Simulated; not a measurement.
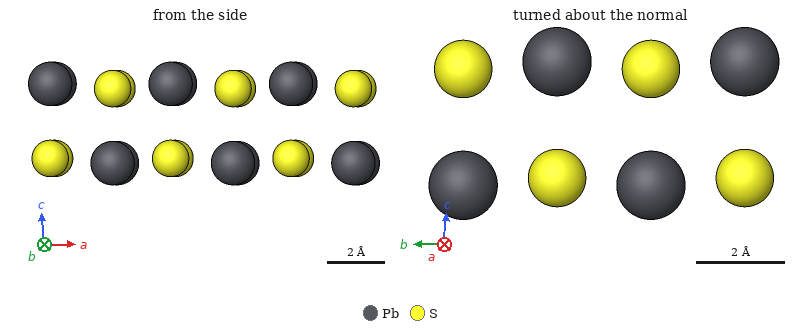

A spheres-only picture of a periodic sheet, seen from the side and turned about the normal. The surface normal points up in side views; the vacuum is left out. 3×2 cells are drawn in the plane, with atoms at the edges repeated.

The cell holds 2 Pb, 2 S.

Question: Which elements lie outermost on each side?

Answer: The top face ends in Pb and S, the bottom face in Pb and S. The two faces are alike.

Question: What is the thickness of the slab?

Answer: About 2.8 Å from the lowest to the highest atom.

Question: What is the order of the atomic planes, starting from the top?

Answer: Two planes: PbS / PbS.

The structure comes from a structure listed in the Materials Project. The cell was then strained or its atoms displaced on purpose. A calculation with the program used it as input.

Time and hardware: the HSE06 single point behind this (4 atoms in its input) took 5.3 min on 4 threads of Arm Neoverse V2, with a peak memory of 2.8 GiB. The host was shared, and the program was a development build.
